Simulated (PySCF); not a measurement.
**Density-of-states run, with input and output: Pt (part 1 of 2)**

- system: Pt (Fm-3m, 1 atom in the cell)
- method: Kohn-Sham DFT of a periodic cell in Gaussian orbitals, PBE, DZVP-MOLOPT-SR/GTH-PBE, no spin polarisation (PySCF 2.14.0)

The structure derives from an entry of the Crystallography Open Database.

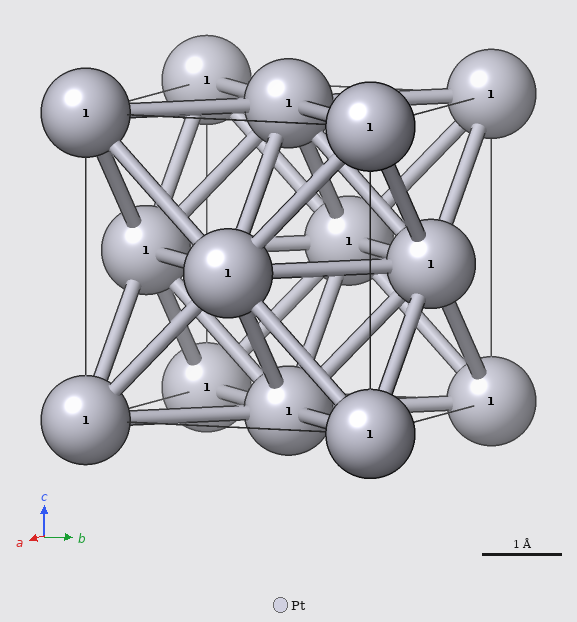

Fig. 1: The structure (ball-and-stick view of the cell 4 times as large as that of the calculation, set on its symmetry axes, seen slightly off an axis; atoms are numbered from 1 in the order of the input). Near neighbours in the crystal (not all of them lie inside the picture): Pt has 12 Pt at 2.77 Å.

The input:
```python
import json
import numpy as np
from pyscf.pbc import gto, scf, dft, df

cell = gto.Cell()
cell.basis = 'DZVP-MOLOPT-SR-GTH-q18'
cell.pseudo = 'GTH-PBE-q18'
cell.fromfile('POSCAR', format='poscar')
cell.ke_cutoff = 108  # hartree
cell.exp_to_discard = 0.02
cell.precision = 1e-08
cell.space_group_symmetry = True
cell.symmorphic = False
cell.max_memory = 5880  # MB
cell.verbose = 4
cell.build()

res = {}
kpts = cell.make_kpts([12, 12, 12], space_group_symmetry=True, time_reversal_symmetry=True)
cell.space_group_symmetry = False  # the mesh holds the operations; no search on the supercells of the integral code
mf = dft.KRKS(cell, kpts, xc='pbe')
mf = mf.multigrid_numint()
mf = mf.smearing(sigma=0.00183747, method='fermi')  # hartree
mf.conv_tol = 1e-07
mf.max_cycle = 60

mf.kernel()
res.update(converged=bool(mf.converged), e_tot=mf.e_tot, nelec=cell.nelectron, nao=cell.nao, mesh=list(map(int, cell.mesh)), a=cell.lattice_vectors().tolist(), coords=cell.atom_coords().tolist(),
           mo_energy=[np.real(x).tolist() for x in mf.mo_energy], mo_occ=[np.real(x).tolist() for x in mf.mo_occ])
res.update(e_free=mf.e_free, e_zero=mf.e_zero)
res.update(kpts=kpts.kpts_scaled_ibz.tolist(), weights=kpts.weights_ibz.tolist())
res['parts'] = {k: float(np.real(v)) for k, v in mf.scf_summary.items() if np.isscalar(v)}
json.dump(res, open('results.json', 'w'))
if not mf.converged:
    raise SystemExit('SCF not converged')

print('levels (eV)')
for i, kp in enumerate(res['kpts'][:40]):
    print('k %7.4f %7.4f %7.4f  ' % tuple(kp), ' '.join('%.3f' % (x * 27.211386) for x in res['mo_energy'][i][:14]))

mf = mf.to_khf()  # unfold to the whole mesh
kpts = mf.kpts
# Mulliken populations
dm, s = np.asarray(mf.make_rdm1()), np.asarray(mf.get_ovlp())
sites = cell.aoslice_by_atom()[:, 2:]
tot = np.einsum('kij,kji->i', dm, s).real / len(kpts)
res['mulliken'] = [cell.atom_charge(i) - tot[a0:a1].sum() for i, (a0, a1) in enumerate(sites)]
print('Mulliken charges', np.round(res['mulliken'], 5))

# density of states, Gaussians of 0.15 eV
e = np.asarray(mf.mo_energy).real.reshape(1, -1) * 27.211386
ef = mf.get_fermi()
ef = np.max(ef) * 27.211386
x = np.arange(-15, 10.01, 0.1) + round(ef, 1)
dos = np.exp(-((x[:, None, None] - e) / 0.15) ** 2 / 2).sum(-1).T / (0.15 * np.sqrt(2 * np.pi) * len(kpts)) * 2
res.update(dos_e=x.tolist(), dos=dos.tolist())
for a, b in zip(x[::5], dos.T[::5]):
    print('%8.2f' % a, ' '.join('%9.4f' % y for y in b))

# density on a uniform mesh
grids = dft.gen_grid.UniformGrids(cell)
grids.mesh = [15, 15, 15]
grids.build()
ni = dft.numint.KNumInt()
rho = [ni.get_rho(cell, x, grids, kpts) for x in [dm]]
np.save('rho.npy', np.reshape(rho, (-1, *grids.mesh)))
res['done'] = True
json.dump(res, open('results.json', 'w'))
```

File POSCAR:
```
Pt
1.0
    0.0000000000      1.9609000000      1.9609000000
    1.9609000000      0.0000000000      1.9609000000
    1.9609000000      1.9609000000      0.0000000000
Pt
1
Direct
    0.0000000000      0.0000000000      0.0000000000
```

Run as:
```bash
OMP_NUM_THREADS=4 python -u run.py > log
```

What the program printed:
```
Discarded 0 diffused primitive functions, 0 contracted functions
time reversal: False
k-points in IBZ                         weights
  0:  0.000000,  0.000000,  0.000000    1/1728
  1:  0.500000,  0.500000,  0.000000    3/1728
  2:  0.500000,  0.500000,  0.500000    4/1728
  3:  0.583333,  0.583333,  0.000000    6/1728
  4:  0.583333,  0.583333,  0.583333    8/1728
  5:  0.666667,  0.666667, -0.000000    6/1728
  6:  0.666667,  0.666667,  0.333333    12/1728
  7:  0.666667,  0.666667,  0.666667    8/1728
  8:  0.750000,  0.416667,  0.416667    24/1728
  9:  0.750000,  0.500000,  0.250000    6/1728
 10:  0.750000,  0.750000,  0.000000    6/1728
 11:  0.750000,  0.750000,  0.250000    24/1728
 12:  0.750000,  0.750000,  0.333333    24/1728
 13:  0.750000,  0.750000,  0.416667    24/1728
 14:  0.750000,  0.750000,  0.500000    12/1728
 15:  0.750000,  0.750000,  0.750000    8/1728
 16:  0.833333,  0.416667,  0.416667    12/1728
 17:  0.833333,  0.500000,  0.333333    12/1728
 18:  0.833333,  0.500000,  0.500000    24/1728
 19:  0.833333,  0.583333,  0.250000    24/1728
 20:  0.833333,  0.583333,  0.333333    48/1728
 21:  0.833333,  0.583333,  0.416667    24/1728
 22:  0.833333,  0.583333,  0.583333    24/1728
 23:  0.833333,  0.666667,  0.333333    24/1728
 24:  0.833333,  0.666667,  0.416667    48/1728
 25:  0.833333,  0.666667,  0.500000    24/1728
 26:  0.833333,  0.833333, -0.000000    6/1728
 27:  0.833333,  0.833333,  0.166667    24/1728
 28:  0.833333,  0.833333,  0.250000    24/1728
 29:  0.833333,  0.833333,  0.333333    24/1728
 30:  0.833333,  0.833333,  0.416667    24/1728
 31:  0.833333,  0.833333,  0.500000    24/1728
 32:  0.833333,  0.833333,  0.583333    24/1728
 33:  0.833333,  0.833333,  0.666667    12/1728
 34:  0.833333,  0.833333,  0.833333    8/1728
 35:  0.916667,  0.500000,  0.416667    12/1728
 36:  0.916667,  0.500000,  0.500000    24/1728
 37:  0.916667,  0.583333,  0.333333    24/1728
 38:  0.916667,  0.583333,  0.416667    48/1728
 39:  0.916667,  0.583333,  0.500000    24/1728
 40:  0.916667,  0.583333,  0.583333    24/1728
 41:  0.916667,  0.666667,  0.250000    24/1728
 42:  0.916667,  0.666667,  0.333333    48/1728
 43:  0.916667,  0.666667,  0.416667    48/1728
 44:  0.916667,  0.666667,  0.500000    48/1728
 45:  0.916667,  0.666667,  0.583333    24/1728
 46:  0.916667,  0.666667,  0.666667    24/1728
 47:  0.916667,  0.750000,  0.166667    24/1728
 48:  0.916667,  0.750000,  0.250000    48/1728
 49:  0.916667,  0.750000,  0.333333    48/1728
 50:  0.916667,  0.750000,  0.416667    48/1728
 51:  0.916667,  0.750000,  0.500000    48/1728
 52:  0.916667,  0.750000,  0.583333    48/1728
 53:  0.916667,  0.750000,  0.666667    24/1728
 54:  0.916667,  0.750000,  0.750000    24/1728
 55:  0.916667,  0.833333,  0.416667    24/1728
 56:  0.916667,  0.833333,  0.500000    48/1728
 57:  0.916667,  0.833333,  0.583333    48/1728
 58:  0.916667,  0.833333,  0.666667    48/1728
 59:  0.916667,  0.833333,  0.750000    24/1728
 60:  0.916667,  0.916667, -0.000000    6/1728
 61:  0.916667,  0.916667,  0.083333    24/1728
 62:  0.916667,  0.916667,  0.166667    24/1728
 63:  0.916667,  0.916667,  0.250000    24/1728
 64:  0.916667,  0.916667,  0.333333    24/1728
 65:  0.916667,  0.916667,  0.416667    24/1728
 66:  0.916667,  0.916667,  0.500000    24/1728
 67:  0.916667,  0.916667,  0.583333    24/1728
 68:  0.916667,  0.916667,  0.666667    24/1728
 69:  0.916667,  0.916667,  0.750000    24/1728
 70:  0.916667,  0.916667,  0.833333    12/1728
 71:  0.916667,  0.916667,  0.916667    8/1728

******** <class 'pyscf.pbc.scf.smearing.SmearingKsymAdaptedKRKS'> ********
method = SmearingKsymAdaptedKRKS
initial guess = minao
damping factor = 0
level_shift factor = 0
DIIS = <class 'pyscf.scf.diis.CDIIS'>
diis_start_cycle = 1
diis_space = 8
diis_damp = 0
SCF conv_tol = 1e-07
SCF conv_tol_grad = None
SCF max_cycles = 60
direct_scf = True
direct_scf_tol = 1e-13

******** PBC SCF flags ********
N kpts (BZ) = 1728
N kpts (IBZ) = 72
Exchange divergence treatment (exxdiv) = ewald
    madelung (= occupied orbital energy shift) = 0.05155380447822905
    Total energy shift due to Ewald probe charge = -1/2 * Nelec*madelung = -0.463984240304
DF object = <pyscf.pbc.df.fft.FFTDF object>
XC functionals = pbe
small_rho_cutoff = 0
Uniform grid, mesh = [27 27 27]
Set gradient conv threshold to 0.000316228
nelec by numeric integration = 18.000000000000014
init E= -117.604687164539
    sigma = 0.00183747  Optimized mu = 0.824484682469  entropy = 0.316087773883
nelec by numeric integration = 18.000000000000004
    Total E(T) = -120.129317042084  Free energy = -120.129897843886  E0 = -120.129607442985
cycle= 1 E= -120.129317042084  delta_E= -2.52  |g|= 2.81  |ddm|=   37
    sigma = 0.00183747  Optimized mu = 0.950586493222  entropy = 0.30746104625
nelec by numeric integration = 18.000000000000007
    Total E(T) = -120.111671622072  Free energy = -120.112236572521  E0 = -120.111954097297
cycle= 2 E= -120.111671622072  delta_E= 0.0176  |g|= 3.02  |ddm|= 23.4
    sigma = 0.00183747  Optimized mu = 0.867184090651  entropy = 0.310585833417
nelec by numeric integration = 18.0
    Total E(T) = -120.18947986425  Free energy = -120.190050556402  E0 = -120.189765210326
cycle= 3 E= -120.18947986425  delta_E= -0.0778  |g|= 0.15  |ddm|=   14
    sigma = 0.00183747  Optimized mu = 0.871905028763  entropy = 0.316031859964
nelec by numeric integration = 18.0
    Total E(T) = -120.189708022787  Free energy = -120.190288721848  E0 = -120.189998372318
cycle= 4 E= -120.189708022787  delta_E= -0.000228  |g|= 0.0147  |ddm|= 0.895
    sigma = 0.00183747  Optimized mu = 0.871391074888  entropy = 0.315676361
nelec by numeric integration = 18.000000000000007
    Total E(T) = -120.189710728381  Free energy = -120.190290774224  E0 = -120.190000751303
cycle= 5 E= -120.189710728381  delta_E= -2.71e-06  |g|= 7.03e-05  |ddm|= 0.102
    sigma = 0.00183747  Optimized mu = 0.871392673568  entropy = 0.315678072993
nelec by numeric integration = 18.000000000000007
    Total E(T) = -120.189710725282  Free energy = -120.190290774271  E0 = -120.190000749776
cycle= 6 E= -120.189710725282  delta_E= 3.1e-09  |g|= 1.64e-06  |ddm|= 0.000486
    sigma = 0.00183747  Optimized mu = 0.871392571126  entropy = 0.315677990347
```

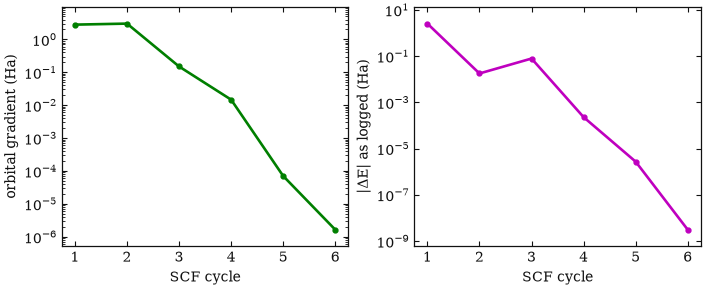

Fig. 2: Convergence of the self-consistent field: orbital gradient and size of the energy change against the SCF cycle. The residual falls almost steadily, with no more than small rises.

```
nelec by numeric integration = 18.000000000000007
    Total E(T) = -120.189710725434  Free energy = -120.190290774271  E0 = -120.190000749852
Extra cycle  E= -120.189710725434  delta_E= -1.52e-10  |g|= 2.04e-06  |ddm|= 2.61e-05
converged SCF energy = -120.189710725434
levels (eV)
k  0.0000  0.0000  0.0000   -74.512 -29.194 -29.194 -29.194 13.437 19.880 19.880 19.880 22.060 22.060 43.655 46.857 46.857 46.857
k  0.5000  0.5000  0.0000   -74.474 -29.625 -29.366 -29.366 16.575 17.030 23.706 24.196 24.196 25.333 32.711 36.084 36.084 47.604
k  0.5000  0.5000  0.5000   -74.485 -29.649 -29.261 -29.261 16.326 19.819 19.819 23.065 23.741 23.741 29.599 44.506 44.506 48.686
k  0.5833  0.5833  0.0000   -74.476 -29.598 -29.355 -29.355 16.708 17.183 23.581 23.724 23.724 23.762 35.081 36.710 36.710 47.125
k  0.5833  0.5833  0.5833   -74.486 -29.619 -29.256 -29.256 16.321 19.892 19.892 21.978 23.485 23.485 31.199 44.992 44.992 48.666
k  0.6667  0.6667 -0.0000   -74.483 -29.521 -29.323 -29.323 16.854 17.621 21.515 22.663 22.663 23.253 38.691 38.691 39.304 45.825
k  0.6667  0.6667  0.3333   -74.475 -29.504 -29.502 -29.309 17.791 18.749 19.936 21.797 23.057 28.065 32.428 33.519 40.892 44.788
k  0.6667  0.6667  0.6667   -74.490 -29.537 -29.244 -29.244 16.155 20.080 20.080 20.332 22.867 22.867 34.438 46.454 46.454 48.395
k  0.7500  0.4167  0.4167   -74.474 -29.558 -29.448 -29.329 17.401 18.206 20.676 22.219 23.620 29.440 29.909 34.668 38.980 45.471
k  0.7500  0.5000  0.2500   -74.473 -29.497 -29.497 -29.369 17.980 19.088 19.088 21.679 24.198 30.929 31.989 31.989 35.753 52.024
k  0.7500  0.7500  0.0000   -74.492 -29.415 -29.280 -29.280 16.182 18.278 20.664 21.542 21.542 22.830 41.497 41.497 43.013 44.146
k  0.7500  0.7500  0.2500   -74.479 -29.573 -29.379 -29.314 17.393 18.542 20.108 21.485 23.869 26.703 31.350 38.164 39.926 45.583
k  0.7500  0.7500  0.3333   -74.477 -29.572 -29.414 -29.303 17.618 18.798 20.106 21.293 23.464 28.469 29.542 36.843 41.140 44.794
k  0.7500  0.7500  0.4167   -74.479 -29.547 -29.424 -29.284 17.892 19.014 19.666 21.189 22.701 26.814 32.422 36.079 43.192 44.682
k  0.7500  0.7500  0.5000   -74.483 -29.521 -29.389 -29.261 17.803 19.010 19.410 21.119 21.950 25.558 35.015 36.706 45.126 45.697
k  0.7500  0.7500  0.7500   -74.497 -29.424 -29.227 -29.227 15.479 19.506 20.257 20.257 22.235 22.235 38.045 47.171 47.933 47.933
k  0.8333  0.4167  0.4167   -74.473 -29.591 -29.415 -29.350 17.011 17.550 21.855 22.999 23.889 28.384 31.084 34.442 37.285 46.455
k  0.8333  0.5000  0.3333   -74.473 -29.561 -29.432 -29.369 17.515 17.958 20.619 22.312 24.197 29.659 31.220 34.005 35.750 50.315
k  0.8333  0.5000  0.5000   -74.476 -29.579 -29.393 -29.340 17.126 17.705 21.259 22.533 23.950 26.698 32.569 36.186 37.903 46.356
k  0.8333  0.5833  0.2500   -74.474 -29.513 -29.482 -29.342 18.188 18.851 19.108 21.764 23.706 28.898 32.760 33.007 37.415 49.607
k  0.8333  0.5833  0.3333   -74.474 -29.532 -29.463 -29.355 17.916 18.490 19.696 21.899 23.954 29.749 31.177 33.905 36.541 49.939
k  0.8333  0.5833  0.4167   -74.475 -29.557 -29.419 -29.348 17.696 18.059 20.063 22.434 23.712 27.670 32.987 34.731 37.001 49.571
k  0.8333  0.5833  0.5833   -74.482 -29.540 -29.339 -29.313 17.214 18.139 20.190 21.711 23.729 24.375 34.885 39.663 39.666 45.950
k  0.8333  0.6667  0.3333   -74.476 -29.550 -29.438 -29.327 18.285 18.394 19.576 21.572 23.563 29.384 29.711 36.248 37.944 48.300
k  0.8333  0.6667  0.4167   -74.477 -29.547 -29.423 -29.319 18.141 18.589 19.247 21.811 23.317 27.348 32.279 35.969 38.720 48.497
k  0.8333  0.6667  0.5000   -74.481 -29.535 -29.383 -29.300 17.911 18.339 19.318 22.107 22.655 25.670 34.988 36.563 40.084 48.717
k  0.8333  0.8333 -0.0000   -74.502 -29.306 -29.237 -29.237 14.842 19.021 20.641 20.641 21.141 22.434 42.847 44.337 44.337 45.565
k  0.8333  0.8333  0.1667   -74.490 -29.473 -29.276 -29.275 16.548 18.671 19.987 20.969 22.612 23.173 37.147 42.312 43.020 45.717
k  0.8333  0.8333  0.2500   -74.485 -29.555 -29.303 -29.286 16.991 19.189 19.738 20.787 23.673 24.204 33.459 41.554 41.823 45.990
k  0.8333  0.8333  0.3333   -74.482 -29.604 -29.328 -29.287 17.078 19.218 20.436 20.596 23.802 26.120 30.297 40.416 42.070 45.634
```
